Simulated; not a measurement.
```yaml
crystal:
  lattice:
    - [3.95177, 0.00000, 0.00000]
    - [-1.97589, 3.42234, 0.00000]
    - [0.00000, 0.00000, 5.23256]
  atoms:
    - { symbol: Te, position: [0.00000, 0.00000, 0.25735] }
    - { symbol: Pt, position: [0.33333, 0.66667, 0.99165] }
    - { symbol: Se, position: [0.66667, 0.33333, 0.75100] }
```

Space group P3m1; a structure taken from a database or generated by program, which may or may not match a known phase.

Level of theory: DFT PBE, scalar-relativistic, plane waves, PAW.

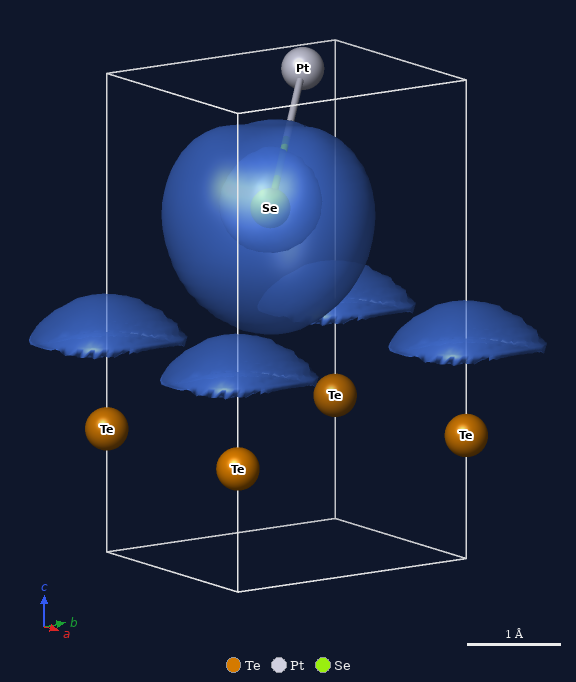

TePtSe. Isosurface of the ELF at 0.65 (blue), seen slightly off an axis. Core shells and regions of very low density are left out. Sticks mark near contacts.

Core electrons are frozen (PAW), and the valence fields are smoothed inside the atomic spheres.

> Where are the electrons localised?

The ELF exceeds this value in one lobe on Te, pointing away from the bonds (lone pairs) and one region wrapped around Se (its valence shell), counted in one cell of 3 atoms. Any copies at cell faces, edges or corners count once. Profiles from the grid: Pt–Se (2.61 Å): the ELF is about 0.45 at the midpoint. Te–Pt (2.67 Å): the ELF is about 0.55 at the midpoint.

Time and hardware: the PBE cell relaxation behind this (3 atoms in its input) took 12 min of wall time on one thread of Intel Xeon at 2.5 GHz (Skylake/Cascade Lake), with a peak memory of 0.58 GiB. The command was `dft run input.yaml --threads 1 --pin off --max-ram 2560MiB --backend cpu --events-out ev --progress --plain --runs-dir out`. The host was shared, and the program was a development build.
